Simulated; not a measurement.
Cr: geometry relaxation

System: Cr (Im-3m, 1 atom in the cell).
Method: DFT PBEsol, scalar-relativistic, plane waves, PAW, no spin polarisation.

The structure derives from an entry of the Crystallography Open Database. It belongs to a series of runs on one base structure; here: relaxed at 12 GPa.

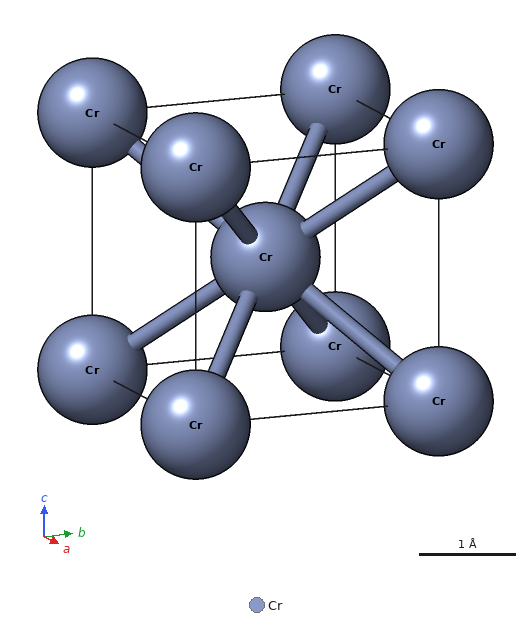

The structure as given in the input (ball-and-stick view of the cell 2 times as large as that of the calculation, set on its symmetry axes, seen slightly off an axis). An atom can appear more than once, as a periodic image. Near neighbours in the periodic cell (some may lie outside the picture): Cr has 8 Cr at 2.41 Å.

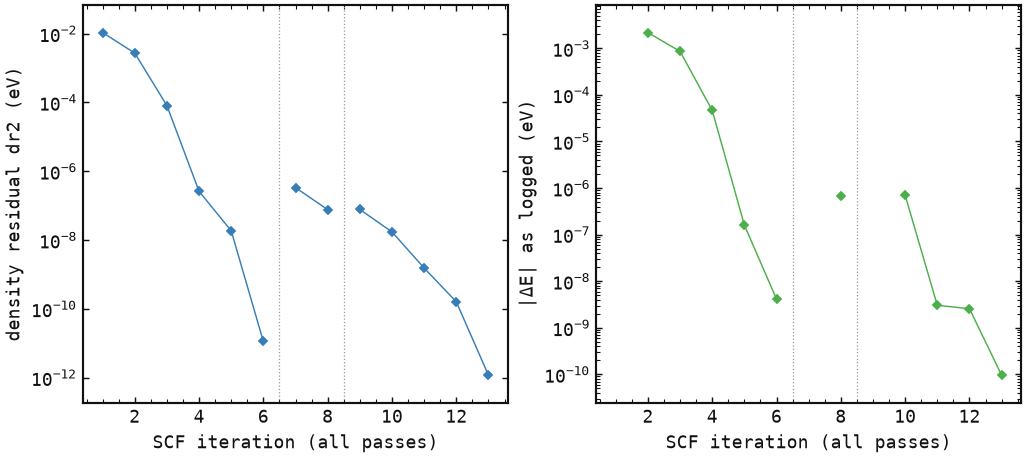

Convergence of the self-consistent field: density residual dr2 and size of the energy change against the SCF iteration. The dotted lines part the SCF passes of the relaxation: geometry steps, rejected trials and re-solves on a re-selected basis. The passes take 6, 2 and 5 iterations.

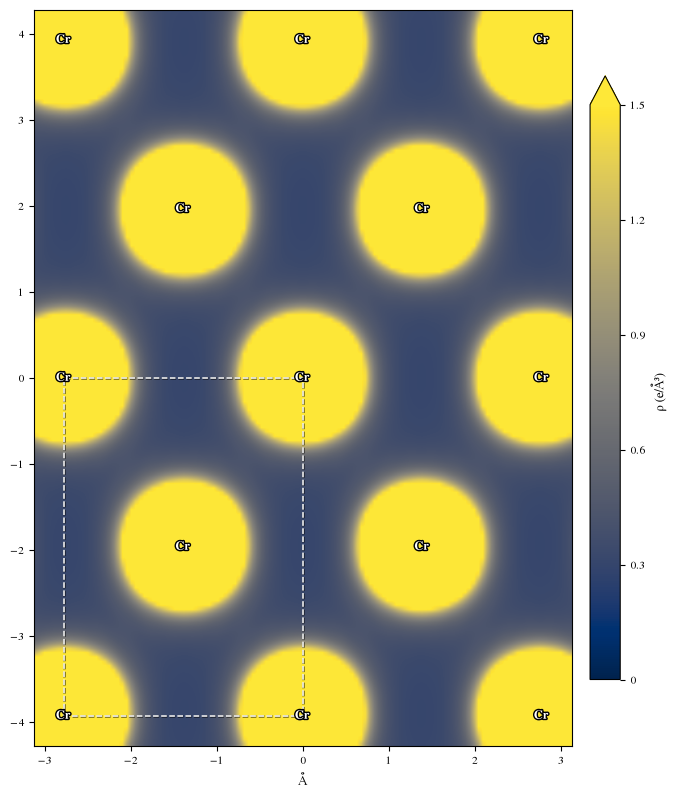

Valence charge density (pseudo) on the (110) plane of the conventional cell. Cr–Cr (2.41 Å): ρ at the midpoint is about 0.43 e/Å³. Away from the nuclei the density in this plane falls to 0.31 e/Å³ at its lowest. The plotted fields are those of the smooth pseudo-waves, so they aren't physical inside the PAW spheres.

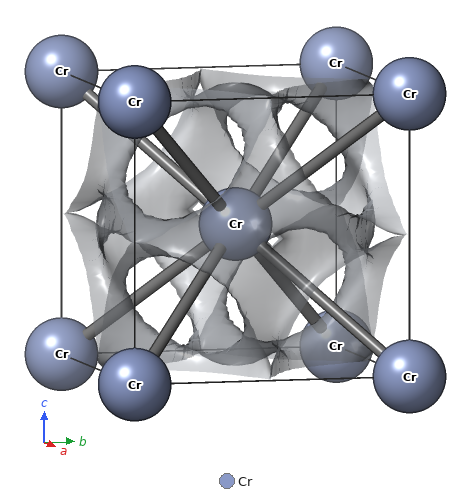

Isosurface of the ELF at 0.4 (grey), seen slightly off an axis. Core shells and regions of very low density are left out. Sticks mark near contacts. The outline is the cell set on symmetry axes. Values along some short contacts: Cr–Cr (2.41 Å): the ELF is about 0.25 at the midpoint (no localised pair between them).

The input and output of the run follow.

The input
```yaml
crystal:
  lattice:
    - [-1.3886073352, 1.3886073352, 1.3886073352]
    - [1.3886073352, -1.3886073352, 1.3886073352]
    - [1.3886073352, 1.3886073352, -1.3886073352]
  atoms:
    - { symbol: Cr, position: [0.0, 0.0, 0.0] }
basis:
  ecutwfc: 420
kpoints:
  mp_grid: { grid: [20, 20, 20] }
hamiltonian:
  xc: pbesol
scf:
  occupations: { method: gaussian, width: 0.1 }
output:
  forces: true
  stress: true
  eigenvalues: true
  write_density: true
  write_potential: true
  elf: true
  volumetric_format: npy
relax:
  adjacent_minimum: "off"
  f_tol: 0.008
  max_steps: 50
  cell: { stress_tol: 0.08, p_target: 12.0 }
```

Launched with:
```bash
dft run input.yaml --threads 1 --pin off --max-ram 2560MiB --backend cpu --events-out ev --progress --plain --runs-dir out
```

The program's output
```
Engine: dft, aarch64-unknown-linux-gnu
Pseudopotentials: kind: paw
Pseudopotential: Cr, paw, valence charge 14, recommended cutoff 420 eV (normal), Cr.paw
Functional definition: PBEsol
  exchange = pbesol_x
  correlation = pbesol_c
Crystal: 1 atoms, lattice volume = 10.710 Å³
Basis set: ecut = 420 eV, 201 PW (Γ), exchange–correlation on 36×36×36 points (8 copies of the dense FFT grid, shifted against one another)
Bands: 11, of which v1, the nominal top of the filled ones, is band 7 counted from 1 (6 counted from 0)
Symmetry: 48 space group operations
Space group: Im-3m (ITA 229), of the structure as read, at distance tolerance 2.2e-5 Å
k-points: 256 of 8000
Non-local potential: Cr, projectors of the file, l = 0: 3, l = 1: 2, l = 2: 3, l = 3: 1
PAW form: soft (Blöchl's): semilocal exchange-correlation on the pseudo side does not see the compensation charge
PAW frozen core: Cr, regenerated for the run's functional, and the local potential with it (the file was generated under x = pbe(κ = 0.804, μ = 0.2195149727645171), c = pbe(β = 0.06672455060314922))
PAW one-centre angular grid: Cr, 590 points (default); XC on 64 Gauss nodes
Initial density: superposition of atomic densities (neutral atoms: chi_scale 0, normalization atom), corrected by the library's trained network
Initial wavefunctions: pseudopotential atomic-orbital guess
Functional: x = pbesol(κ = 0.804, μ = 0.12345679012345678), c = pbesol(β = 0.046)
SCF iter   1: F=—  HF=-3349.184091 eV  |F-HF|=—  |Δ(HF+E_count)|=         —  Δρ=1.34e-2  dr2=1.08e-2  ethr=1.77e-3  ⟨swp⟩=3.9  Hψ=13849  notcnv=0
preconditioner: auto → none  [metal: Δε(μ)=0.008 eV  Ē_g=8.030 eV  σ=0.100 eV  W_gap=0.04  n_scr=0 (ndim 8)  ℏωp=27.8 eV  f_vac=0.000  D(μ)=0.61/eV (n_scr^D=12)]
SCF iter   2: F=—  HF=-3349.181905 eV  |F-HF|=—  |Δ(HF+E_count)|=   2.19e-3  Δρ=6.35e-3  dr2=2.72e-3  ethr=7.72e-5  ⟨swp⟩=3.0  Hψ=7636  notcnv=0  defer=17
SCF iter   3: F=—  HF=-3349.181046 eV  |F-HF|=—  |Δ(HF+E_count)|=   8.59e-4  Δρ=2.09e-3  dr2=8.09e-5  ethr=1.94e-5  ⟨swp⟩=3.0  Hψ=4883  notcnv=0  defer=17
SCF iter   4: F=—  HF=-3349.181093 eV  |F-HF|=—  |Δ(HF+E_count)|=   4.65e-5  Δρ=1.02e-4  dr2=2.61e-7  ethr=5.78e-7  ⟨swp⟩=1.0  Hψ=2798  notcnv=0  defer=17
iter 5 did not close the SCF: its close was put off for the readings that it lacked (scf_convergence_deferred on its scf_iter line)
SCF iter   5: F=-3349.181093 eV  HF=-3349.181093 eV  |F-HF|=1.43e-8  |Δ(HF+E_count)|=   1.60e-7  Δρ=1.62e-5  dr2=1.85e-8  ethr=1.87e-9  ⟨swp⟩=1.7  Hψ=3846  notcnv=0  defer=17
SCF iter   6: F=-3349.181093 eV  HF=-3349.181093 eV  |F-HF|=6.37e-12  |Δ(HF+E_count)|=   4.11e-9  Δρ=4.31e-7  dr2=1.12e-11  ethr=1.32e-10  ⟨swp⟩=4.2  Hψ=13250  notcnv=0
SCF 1 converged in 6 iterations: F = -3349.181093 eV  dr2 = 1.12e-11
  greatest PAW one-centre occupation: 1.000 electrons in one spin orbital (limit 2), on the Cr atom at site 0 (counted from 0), in its partial waves of l = 0
relax step   1: F+E_penalty+E_count = -3349.18109292 eV  Δ(F+E_penalty+E_count) = +0.000e0 eV  max|allowed force component| = 0.000e0 eV/Å  Δτ_max = 0.0000 Å  P = +12.182 GPa  Ω = 10.710 Å³  (6 SCF iters, accepted)
Crystal: 1 atoms, lattice volume = 10.715 Å³
Initial density: handed on by an earlier stage of this run
Initial wavefunctions: those handed on with the density
iter 1 solved again at ethr=2.17e-9 eV; its pass at ethr=3.10e-3 eV (dr2=3.04e-7 eV) is discarded
SCF iter   1: F=—  HF=-3349.181438 eV  |F-HF|=—  |Δ(HF+E_count)|=         —  Δρ=6.10e-5  dr2=3.33e-7  ethr=2.17e-9  ⟨swp⟩=2.3  Hψ=17271  notcnv=0
preconditioner: auto → none  [metal: Δε(μ)=0.031 eV  Ē_g=7.999 eV  σ=0.100 eV  W_gap=0.17  n_scr=0 (ndim 8)  ℏωp=27.8 eV  f_vac=0.000  D(μ)=0.62/eV (n_scr^D=12)]
SCF iter   2: F=-3349.181438 eV  HF=-3349.181438 eV  |F-HF|=5.34e-8  |Δ(HF+E_count)|=   6.65e-7  Δρ=3.97e-5  dr2=7.66e-8  ethr=5.90e-10  ⟨swp⟩=4.9  Hψ=14332  notcnv=0
SCF 2 converged in 2 iterations: F = -3349.181438 eV  dr2 = 7.66e-8
relax step   2: F+E_penalty+E_count = -3349.18143821 eV  Δ(F+E_penalty+E_count) = -3.453e-4 eV  max|allowed force component| = 0.000e0 eV/Å  Δτ_max = 0.0000 Å  P = +12.040 GPa  Ω = 10.715 Å³  energy of the carried Pulay correction = -3.065e-6 eV  (2 SCF iters, dr2 threshold 8.26e-8 eV, accepted)
Initial wavefunctions: pseudopotential atomic-orbital guess (no wavefunctions were taken with the density)
iter 1 solved again at ethr=4.78e-9 eV; its pass at ethr=3.10e-3 eV (dr2=6.69e-7 eV) is discarded
SCF iter   1: F=—  HF=-3349.181439 eV  |F-HF|=—  |Δ(HF+E_count)|=         —  Δρ=3.98e-5  dr2=7.71e-8  ethr=4.78e-9  ⟨swp⟩=2.9  Hψ=21462  notcnv=0
SCF iter   2: F=—  HF=-3349.181440 eV  |F-HF|=—  |Δ(HF+E_count)|=   6.98e-7  Δρ=1.40e-5  dr2=1.72e-8  ethr=5.51e-10  ⟨swp⟩=2.0  Hψ=4312  notcnv=0
SCF iter   3: F=—  HF=-3349.181440 eV  |F-HF|=—  |Δ(HF+E_count)|=   3.03e-9  Δρ=6.85e-6  dr2=1.53e-9  ethr=1.23e-10  ⟨swp⟩=3.0  Hψ=4705  notcnv=0
SCF iter   4: F=—  HF=-3349.181440 eV  |F-HF|=—  |Δ(HF+E_count)|=   2.56e-9  Δρ=1.87e-6  dr2=1.60e-10  ethr=1.10e-11  ⟨swp⟩=2.3  Hψ=3898  notcnv=0
SCF iter   5: F=-3349.181440 eV  HF=-3349.181440 eV  |F-HF|=4.55e-13  |Δ(HF+E_count)|=  9.55e-11  Δρ=1.61e-7  dr2=1.17e-12  ethr=1.00e-12  ⟨swp⟩=5.0  Hψ=9938  notcnv=0
SCF 3 converged in 5 iterations: F = -3349.181440 eV  dr2 = 1.17e-12
relax step   3: F+E_penalty+E_count = -3349.18144009 eV  Δ(F+E_penalty+E_count) = -1.885e-6 eV  max|allowed force component| = 0.000e0 eV/Å  Δτ_max = 0.0000 Å  P = +12.039 GPa  Ω = 10.715 Å³  stress off target by 3.87e-2 GPa  SCF on the basis re-selected at this cell (its energy is not comparable with the rows above)  (5 SCF iters)
basis re-selected at this cell: Δ(F+E_penalty+E_count) = -1.885e-6 eV, ΔP = -0.001 GPa vs the last step (what re-selecting the basis moved, of the pressure what is left beyond the Pulay correction that the steps carried, after the strain that the cell walked since its last selection, with what the two solves' SCF thresholds leave and, on support functions, any second-order correction that the steps lacked; it is no measure of the basis error at this ecutwfc). This SCF's stress stands 3.87e-2 GPa from its target on what of the cell is left free (relax.cell.stress_tol is 8.00e-2 GPa) and its largest allowed force component is 0.00e0 eV/Å (relax.f_tol is 8.00e-3 eV/Å): within both
SCF converged after 5 iterations
Free energy (F): -3349.181440 eV
Harris-Foulkes:  -3349.181440 eV  (|F-HF|=4.55e-13)
Internal energy: -3349.178355 eV  (E = F + TS)
E sigma→0 (E₀):  -3349.179897 eV
Entropy (-TS):   -0.003085 eV (-3.085 meV/atom)
Fermi energy:    21.076360 eV
--- Per-component energies (eV) ---
  E_band       = -121.796751
  E_kinetic    = 345.787746
  E_local      = -1109.296443  (includes V_loc(G=0)·N_el)
  E_nonlocal   = 80.521667
  E_hartree    = 490.118322
  E_xc         = -140.103652
  E_vxc        = -179.576628  (∫ρ·V_xc dr)
  E_paw        = -1167.455107  (= ΣΔE_a)
  E_vpaw       = -239.470083  (= ΣTr[D̂ρ^β])
  E_aug_tail   = 0.000300  (compensation charges beyond the density's cutoff)
  E_ewald      = -1848.911186
  E_core_change = 0.160000  (= ΣΔE_core)
  E_smearing   = -0.003085  (= −TS)
  E_closure    = -0.000000  (closes the sum)
  Σ components = -3349.181440   (vs F -3349.181440, Δ=0.00e0)
--- Forces (eV/Å), atoms counted from 1 ---
  atom   1  Cr    -0.00000000    -0.00000000    -0.00000000
  max |Σ_I F_I| component: 7.81e-32 eV/Å
--- Stress (GPa, compression-positive) ---
       12.038721      -0.000000       0.000000
        0.000000      12.038721      -0.000000
        0.000000       0.000000      12.038721
  P = ⅓ Tr σ = 12.0387 GPa (120.387 kbar)
--- Band table (eV; the first three rows and the last of 256) ---
  k-point 0: bands = ["-50.6365", "-21.3725", "-21.3725", "-21.3725", "12.8815", "20.0400", "20.0400", "20.0400", "22.2882", "22.2882", "43.9071"]
  k-point 1: bands = ["-50.6297", "-21.4028", "-21.3817", "-21.3728", "12.9994", "19.9916", "20.0325", "20.1238", "22.2320", "22.2917", "43.6618"]
  k-point 2: bands = ["-50.6099", "-21.4904", "-21.4083", "-21.3735", "13.3444", "19.8530", "19.9983", "20.3709", "22.0946", "22.3033", "42.9604"]
  k-point 255: bands = ["-50.1603", "-22.1730", "-22.1730", "-22.1730", "16.1943", "16.1943", "23.8155", "23.8155", "23.8155", "32.2965", "32.2965"]
--- Relaxed structure (2 steps of the walk, 2 accepted, 1 SCFs on fresh bases) ---
  F+E_penalty+E_count = -3349.18144009 eV   max|allowed force component| = 0.000e0 eV/Å   (the final SCF, on the basis selected at the relaxed cell)
  cell:  # Å, volume = 10.7148 Å³
    - [-1.388806515808995, 1.388806515808995, 1.388806515808995]
    - [1.388806515808995, -1.388806515808995, 1.388806515808995]
    - [1.388806515808995, 1.388806515808995, -1.388806515808995]
  atoms:
    - { symbol: Cr, position: [0.0, 0.0, 0.0] }
```

Trajectory as extended XYZ (Å, eV, eV/Å), 3 frames, from step=1 to step=3
```
1
Lattice="-1.3886 1.3886 1.3886 1.3886 -1.3886 1.3886 1.3886 1.3886 -1.3886" Properties=species:S:1:pos:R:3:forces:R:3 step=1 energy=-3349.18109 pressure_GPa=12.18
Cr    0.0000    0.0000    0.0000    0.0000   0.0000   0.0000
1
Lattice="-1.3888 1.3888 1.3888 1.3888 -1.3888 1.3888 1.3888 1.3888 -1.3888" Properties=species:S:1:pos:R:3:forces:R:3 step=2 energy=-3349.18144 pressure_GPa=12.04
Cr    0.0000    0.0000    0.0000    0.0000   0.0000   0.0000
1
Lattice="-1.3888 1.3888 1.3888 1.3888 -1.3888 1.3888 1.3888 1.3888 -1.3888" Properties=species:S:1:pos:R:3:forces:R:3 step=3 energy=-3349.18144 pressure_GPa=12.04
Cr    0.0000    0.0000    0.0000    0.0000   0.0000   0.0000
```

Summary

| quantity | value |
| --- | --- |
| outcome | converged |
| space group (tolerance 0.01 Å) | Im-3m (229) |
| electrons treated | 14 |
| free energy | −3349.1814 eV |
| Fermi energy | 21.076 eV |
| gap on the k-point mesh | none (metallic) |
| pressure | 12.04 GPa |
| final volume | 10.71 Å³ |
| largest force (length of the vector) at the end | under 0.001 eV/Å |
| final cell | a = 2.405 Å, b = 2.405 Å, c = 2.405 Å, α = 109.47°, β = 109.47°, γ = 109.47° |
| hardware | 1 thread of Arm Neoverse V1, 24 GiB of memory available, shared host |
| wall time | 8.1 s |
| peak memory | 0.29 GiB |

Remarks

The run has no spin polarisation, so a magnetic state may lie lower. The cell was relaxed to the target pressure of the input; what is minimised is then the enthalpy E + pV.
